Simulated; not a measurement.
Band-structure calculation of TiPbO3 (part 2 of 2)

The same run, continued: TiPbO3 (slab, 20 atoms in the cell); DFT PBE, scalar-relativistic, plane waves, PAW, no spin polarisation; cutoff 420 eV, 7×5×1 k-mesh, Gaussian smearing of 0.05 eV. The structure derives from an entry of the Crystallography Open Database. It belongs to a series of runs on one base structure; here: bands of the relaxed slab.

Geometry of the input (Å; fractional positions):
```
3.8394  0.0000  0.0000
0.0000  6.1302  0.0000
0.0000  0.0000  25.4758
O  0.5000  0.7394  0.2730
O  0.5000  0.2012  0.3000
Pb 0.0000  0.5168  0.2836
Ti 0.5000  0.9443  0.3264
O  0.0000  0.8398  0.3449
O  0.5000  0.0192  0.4090
O  0.5000  0.4941  0.4173
Pb 0.0000  0.7796  0.4333
Ti 0.5000  0.2579  0.4537
O  0.0000  0.2015  0.4750
O  0.5000  0.3824  0.5366
O  0.5000  0.8565  0.5431
Pb 0.0000  0.1492  0.5630
Ti 0.5000  0.6226  0.5805
O  0.0000  0.5680  0.6027
O  0.5000  0.7686  0.6612
O  0.5000  0.2566  0.6707
Pb 0.0000  0.5266  0.6905
Ti 0.5000  0.0055  0.7043
O  0.0000  0.9875  0.7282
```

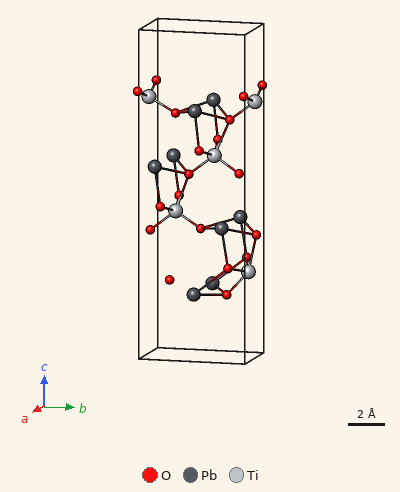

Figure 1. The structure as given in the input (ball-and-stick view of the cell of the calculation, with the vacuum cut short, seen slightly off an axis). An atom can appear more than once, as a periodic image.

Output, continued:
```
  k-point 0: bands = ["-56.2528", "-55.6098", "-54.8161", "-53.9380", "-32.6754", "-32.6433", "-32.3927", "-32.0615", "-31.9113", "-31.8505", "-31.2712", "-31.1148", "-31.0556", "-30.3668", "-30.2443", "-30.2089", "-17.0797", "-16.7138", "-16.2312", "-16.1900", "-15.9150", "-15.8438", "-15.5164", "-15.4099", "-15.3056", "-15.2866", "-15.2582", "-15.1736", "-15.1457", "-14.7898", "-14.6340", "-14.5310", "-14.4583", "-14.4388", "-14.4006", "-14.3272", "-13.9669", "-13.6785", "-13.6632", "-13.6248", "-13.6064", "-13.5781", "-13.5104", "-13.4551", "-13.3689", "-13.3504", "-13.2609", "-12.9554", "-6.6770", "-5.8761", "-5.0908", "-4.3599", "-3.6641", "-3.0683", "-3.0119", "-2.6762", "-2.5004", "-2.2758", "-2.2235", "-2.1995", "-2.0298", "-1.8734", "-1.8600", "-1.8433", "-1.6551", "-1.6443", "-1.5194", "-1.4192", "-1.2721", "-1.1628", "-1.1215", "-0.9678", "-0.8916", "-0.7394", "-0.7019", "-0.6050", "-0.6043", "-0.4318", "-0.2702", "-0.1673", "-0.0204", "0.0952", "0.1493", "0.2786", "0.7113", "0.9616", "1.3196", "1.6901", "3.3398", "3.6181", "3.8637", "3.8860", "4.2234", "4.4445", "4.5699", "4.7192", "4.8566", "5.0954", "5.1355", "5.2497", "5.4293", "5.4656", "5.4880", "5.7035", "5.8796", "5.9144", "6.1059", "6.2203", "6.2986", "6.5744", "6.6428", "6.9601", "6.9676", "6.9897", "7.1308", "7.2037", "7.3574", "7.5988", "7.7538", "7.8703", "8.0246", "8.2596", "8.4646", "8.8985", "9.1761", "9.3331", "9.7011", "10.0902", "10.1972", "10.3084", "10.5624", "10.7364", "11.0559", "11.1474"]
  k-point 1: bands = ["-56.2528", "-55.6098", "-54.8161", "-53.9380", "-32.6755", "-32.6433", "-32.3927", "-32.0615", "-31.9113", "-31.8505", "-31.2713", "-31.1148", "-31.0556", "-30.3668", "-30.2443", "-30.2089", "-17.0604", "-16.6874", "-16.2502", "-16.2076", "-15.9074", "-15.8278", "-15.5129", "-15.4369", "-15.3053", "-15.2970", "-15.2582", "-15.1723", "-15.1292", "-14.7827", "-14.6646", "-14.5187", "-14.4581", "-14.4430", "-14.4006", "-14.3279", "-13.9612", "-13.6783", "-13.6677", "-13.6353", "-13.6247", "-13.5745", "-13.5098", "-13.4551", "-13.3733", "-13.3503", "-13.2442", "-12.9543", "-6.7203", "-5.9300", "-5.1344", "-4.3944", "-3.5968", "-3.0429", "-2.9987", "-2.6137", "-2.4433", "-2.2876", "-2.2627", "-2.2223", "-2.0532", "-1.9245", "-1.8436", "-1.7416", "-1.6695", "-1.5634", "-1.5471", "-1.3597", "-1.2425", "-1.1272", "-1.0986", "-0.9244", "-0.8708", "-0.8034", "-0.7255", "-0.6153", "-0.5770", "-0.3855", "-0.2517", "-0.1860", "-0.0514", "0.1876", "0.1907", "0.2981", "0.8462", "0.9199", "1.2988", "1.6244", "3.3173", "3.4671", "3.7627", "3.8545", "4.2938", "4.3626", "4.5402", "4.5601", "4.8231", "5.0737", "5.1225", "5.1902", "5.3717", "5.4174", "5.5033", "5.5807", "5.8795", "5.9059", "6.1285", "6.2356", "6.3243", "6.4350", "6.7028", "6.9079", "6.9592", "6.9904", "7.1553", "7.1737", "7.4175", "7.6235", "7.7462", "7.8872", "7.9876", "8.0253", "8.6029", "8.8660", "9.1717", "9.6334", "9.7029", "9.8653", "10.0693", "10.5191", "10.5795", "10.7882", "10.9690", "11.3346"]
  k-point 2: bands = ["-56.2528", "-55.6098", "-54.8161", "-53.9380", "-32.6756", "-32.6434", "-32.3927", "-32.0616", "-31.9114", "-31.8506", "-31.2713", "-31.1148", "-31.0556", "-30.3669", "-30.2443", "-30.2089", "-17.0293", "-16.6225", "-16.3439", "-16.1938", "-15.8960", "-15.7950", "-15.5204", "-15.4748", "-15.3132", "-15.3049", "-15.2582", "-15.1707", "-15.0964", "-14.7717", "-14.7196", "-14.4980", "-14.4577", "-14.4497", "-14.4006", "-14.3289", "-13.9520", "-13.6783", "-13.6779", "-13.6743", "-13.6247", "-13.5728", "-13.5088", "-13.4551", "-13.3773", "-13.3501", "-13.2221", "-12.9527", "-6.7865", "-6.0120", "-5.2039", "-4.4482", "-3.4256", "-3.0890", "-2.9346", "-2.6261", "-2.3585", "-2.3411", "-2.2639", "-2.2335", "-2.0657", "-1.9205", "-1.8180", "-1.6902", "-1.6119", "-1.5365", "-1.5319", "-1.3219", "-1.1108", "-1.0717", "-1.0213", "-0.9961", "-0.9339", "-0.8512", "-0.6602", "-0.6133", "-0.4996", "-0.3805", "-0.2351", "-0.1453", "0.0459", "0.2259", "0.3546", "0.3801", "0.8270", "0.8701", "1.3160", "1.5358", "3.1550", "3.2815", "3.5114", "3.8203", "4.0977", "4.3921", "4.4488", "4.5445", "4.8060", "4.9904", "5.0999", "5.1676", "5.3197", "5.3983", "5.5067", "5.6163", "5.8248", "5.9495", "6.0346", "6.1562", "6.2453", "6.3868", "6.6147", "6.7952", "6.9574", "6.9889", "7.0748", "7.3473", "7.3768", "7.5220", "7.8805", "7.9269", "7.9956", "8.1410", "8.5319", "8.8119", "8.9839", "9.3280", "9.7058", "9.9341", "10.3205", "10.5032", "10.7063", "10.9523", "11.1562", "11.4838"]
  k-point 11: bands = ["-56.2513", "-55.6082", "-54.8145", "-53.9365", "-32.6725", "-32.6402", "-32.4490", "-32.0569", "-31.9099", "-31.9080", "-31.2668", "-31.1155", "-31.1117", "-30.3616", "-30.2594", "-30.2419", "-16.8308", "-16.6070", "-16.3328", "-16.0487", "-15.7345", "-15.5909", "-15.5085", "-15.3133", "-15.2506", "-15.2311", "-15.2062", "-15.1478", "-14.8702", "-14.8274", "-14.7414", "-14.6066", "-14.4029", "-14.3951", "-14.3823", "-14.0384", "-13.9851", "-13.6466", "-13.6338", "-13.6167", "-13.6112", "-13.5298", "-13.4885", "-13.4748", "-13.3391", "-13.2359", "-13.1208", "-12.5912", "-6.7776", "-6.0464", "-5.3775", "-4.7325", "-3.9546", "-3.4201", "-3.3329", "-3.0648", "-2.9767", "-2.8146", "-2.6349", "-2.5492", "-2.2067", "-2.1424", "-2.0369", "-1.9342", "-1.8048", "-1.7123", "-1.5958", "-1.4593", "-1.3530", "-1.2409", "-1.1565", "-0.9301", "-0.8935", "-0.6836", "-0.6472", "-0.5681", "-0.5299", "-0.4552", "-0.2285", "-0.1105", "0.0277", "0.1384", "0.2896", "0.4876", "0.7434", "0.9837", "1.2503", "1.6762", "2.9046", "3.2650", "3.6323", "3.7742", "4.1925", "4.2971", "4.4575", "4.6318", "4.6923", "4.7677", "5.1908", "5.2732", "5.3428", "5.5001", "5.5618", "5.7528", "5.7929", "5.9253", "6.0241", "6.2043", "6.3781", "6.5933", "6.6545", "6.7070", "6.8472", "7.0593", "7.3607", "7.5778", "7.6076", "7.6821", "7.8716", "8.3123", "8.6203", "8.6846", "8.6988", "9.2992", "9.3755", "9.9164", "10.0573", "10.2815", "10.4309", "10.7596", "10.8713", "11.0657", "11.1651", "11.2249"]
--- Löwdin populations: 20 sites ---
  site symbol       q [e]
     0      O      6.7201
     1      O      6.6133
     2     Pb     12.9492
     3     Ti     10.7006
     4      O      6.7630
     5      O      6.7108
     6      O      6.5977
     7     Pb     13.0664
     8     Ti     10.6981
     9      O      6.7475
    10      O      6.7068
    11      O      6.6005
    12     Pb     13.0808
    13     Ti     10.7045
    14      O      6.7461
    15      O      6.6916
    16      O      6.6488
    17     Pb     13.0861
    18     Ti     10.6908
    19      O      6.8090
  spilling = 0.003797 (of n_electrons = 176.000000)
```

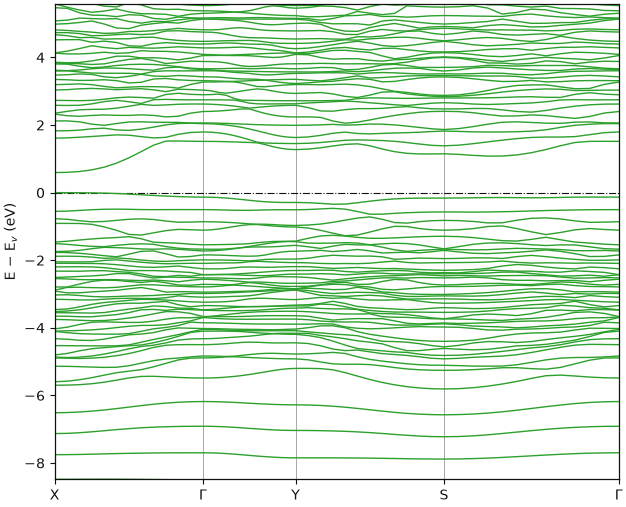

Figure 2. Band structure along X–Γ–Y–S–Γ, with energies from the valence-band top. There is a gap of 0.59 eV on this path, direct, at X.

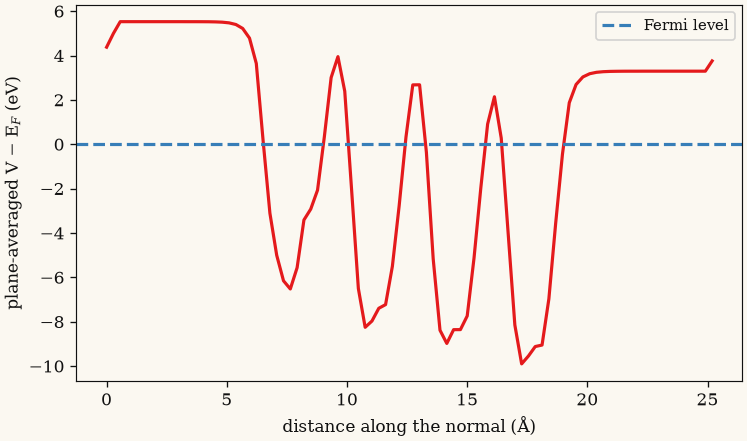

Figure 3. Plane average of the electrostatic potential energy of an electron across the cell, from the Fermi level. The vacuum level lies 3.30 eV above the Fermi level on the upper side and 5.53 eV on the lower.

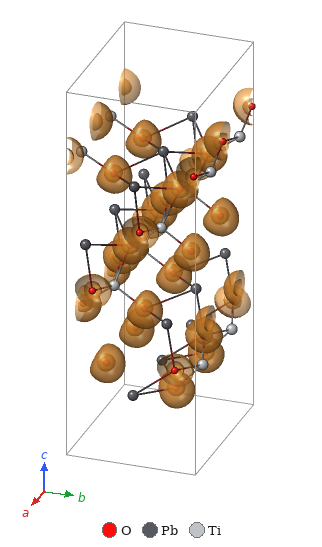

Figure 4. Isosurface of the ELF at 0.75 (orange), seen at an oblique angle. Only the valence region is drawn (cores and ρ < 0.01 e/Å³ removed). Sticks mark near contacts. Along the contacts the grid gives the following. Ti–O (1.71 Å): the ELF is about 0.35 at the midpoint. Pb–O (2.25 Å): the ELF peaks at about 0.80 in the valence shell of O, 0.6 Å from its nucleus, and drops to about 0.20 between the two atoms. The fields are those of the smooth PAW valence density.

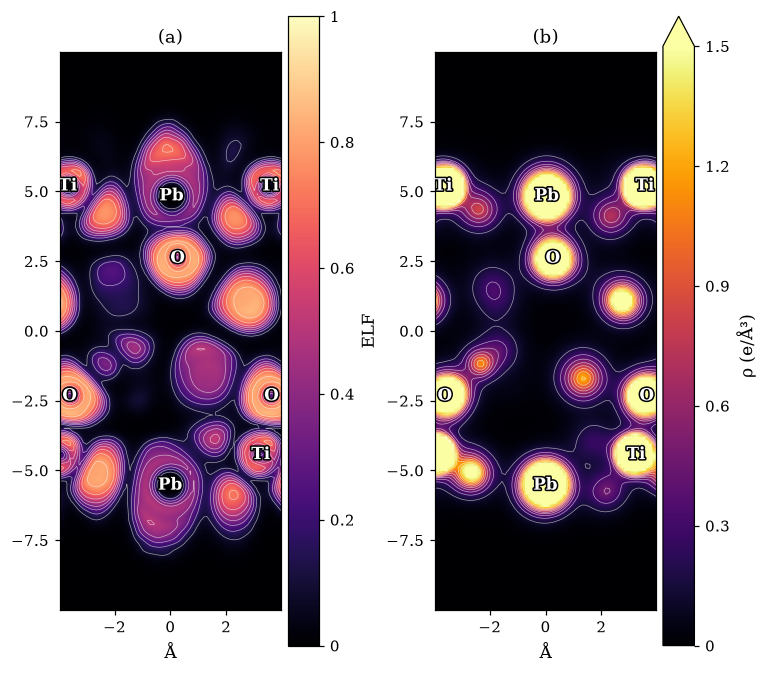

Figure 5. (a) electron localisation function; (b) valence charge density (pseudo) on the (11̄0) plane of the calculation cell, a cut from vacuum to vacuum. Atoms in the plane: Pb, Ti and O. Pb–O (2.25 Å): ρ is about 0.53 e/Å³ halfway; the ELF peaks at about 0.80 in the valence shell of O, 0.6 Å from its nucleus, and drops to about 0.20 between the two atoms. The density dies away to nearly zero in the vacuum. The strong features right at Ti lie inside the PAW spheres (semicore, d or f shells) and say nothing about bonding.

Cost: a run of the PBE single point behind this (20 atoms in its input) took 4.8 min of wall time on 4 threads of Intel Xeon at 2.5 GHz (Skylake/Cascade Lake), with a peak memory of 3.6 GiB. The command was `dft run input.yaml --threads 4 --pin off --max-ram 9216MiB --backend cpu --events-out ev --progress --plain --runs-dir out`. The host was shared with other jobs. The program was a development build.
